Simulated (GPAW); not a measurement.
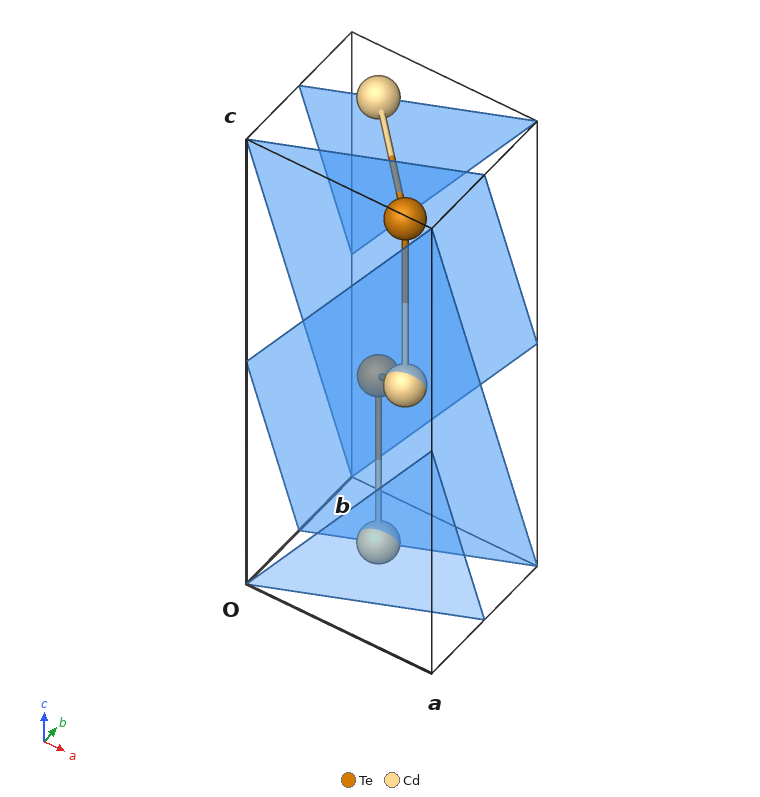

For CdTe, a cell listed in the Materials Project, as set up for an electronic-structure calculation: every member of one family of equally spaced planes, hx + ky + lz = a whole number, that cuts the unit cell is shaded (one member passes through the origin O). Symmetry computed with spglib at a tolerance of 0.002 Å; standard conventional cell.

a = 4.633 Å, b = 4.633 Å, c = 7.602 Å, α = 90.00°, β = 90.00°, γ = 120.00°.

Index the planes.

Answer. (1 −2 −2), in four indices (1 −2 1 −2); the opposite sign names the same planes. The member next to the origin meets the axes a at 1, b at −1/2, c at −1/2.

What is the spacing?

Answer. d = 1.978 Å.

Which atoms of the cell lie in these planes (within 0.03 Å)?

Answer. all 2 Cd.

The space group is P6_3mc, No. 186. How many reflections hkl are equivalent to this one (itself included), and does it occur?

Answer. 12 reflections are equivalent in the Laue class 6/mmm. The space group allows the reflection.

The PBE single point behind this (4 atoms in its input) needed 78 s of wall time on one thread of Arm Neoverse V1. The host was shared with other jobs, which can slow a run.
